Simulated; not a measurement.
# In (I4/mmm): equation of state

How stiff is In in PBEsol, and what volume does it want? The cell is scaled to several volumes.

Everything below comes from runs of the program. Logs are shortened: lines on timing, memory, paths and dates and some standing lists are left out, and cuts for length are marked.

## 1. The crystal as given

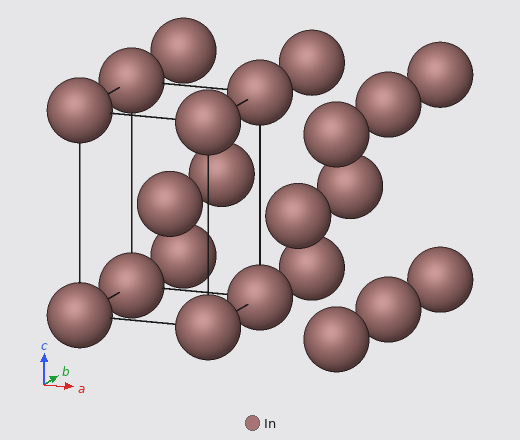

The structure, seen slightly off an axis (indium brown).

## 2. Equation of state, PBEsol

Potentials or basis: all-electron LAPW, scalar-relativistic.

This step only gathers the single runs of the series.

What came out:

| Quantity | Value |
| --- | --- |
| Equilibrium volume | 25.57 Å³/atom |
| Bulk modulus at fixed shape and positions | 44 GPa |
| Pressure derivative of the bulk modulus | 5.2 |

Energy against volume, from the lowest point:
| volume (Å³/atom) | energy (meV/atom) |
| --- | --- |
| 24.575 | 5.84 |
| 25.098 | 1.26 |
| 25.621 | 0.00 |
| 26.144 | 1.66 |
| 26.666 | 5.90 |
| 27.189 | 12.40 |
| 27.712 | 20.91 |

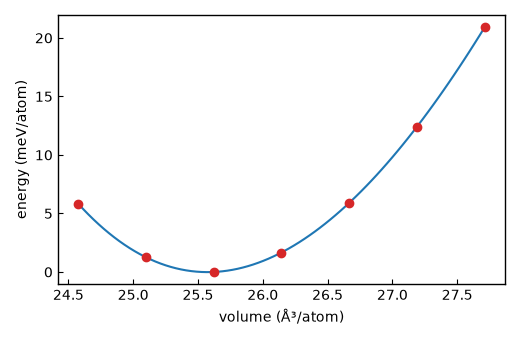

The points and the Birch-Murnaghan fit.

Caveat: the cell was scaled at fixed shape and fractional positions, which overstates the stiffness of a crystal with free parameters, most of all of layers and chains.

The PBEsol equation of state behind this took 47 s on one thread of Arm Neoverse V2. The host was shared, and the program was a development build.
